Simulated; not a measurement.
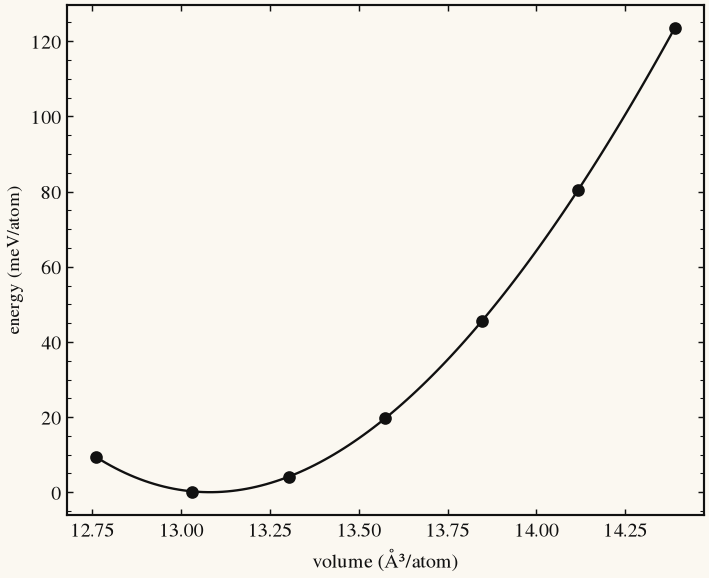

The plot gives the computed energy against volume.

Computed with an electronic-structure code: plane-wave DFT, no spin polarisation; energies at scaled volumes of the given cell, shape and fractions fixed, counted from the fit's minimum, third-order Birch-Murnaghan fit. Level: LDA.

Question: For which of these solids was it computed?
A. Al, Fm-3m (No. 225)
B. SnTe, Fm-3m (No. 225)
C. Ru, P6_3/mmc (No. 194)

Answer: C, Ru: energy from 0 meV/atom to 124 meV/atom, V0 13.08 Å³/atom, B0 364 GPa. The others give: Al, energy from 0.21 meV/atom to 43.30 meV/atom, V0 15.83 Å³/atom, B0 85.4 GPa; SnTe, energy from 0.25 meV/atom to 37.15 meV/atom, V0 30.25 Å³/atom, B0 50.2 GPa.

For Ru, limits of the calculation: the atomic fractions, and in a volume scan the shape, are frozen while scaling, which makes layered, chain and framework solids too stiff.

Timing: 3 timed runs behind this (LDA equation of state) took 2.5 to 54 s of wall time each, on 2 threads of various Arm Neoverse and Intel Xeon processors. The hosts were shared, and the program was a development build.
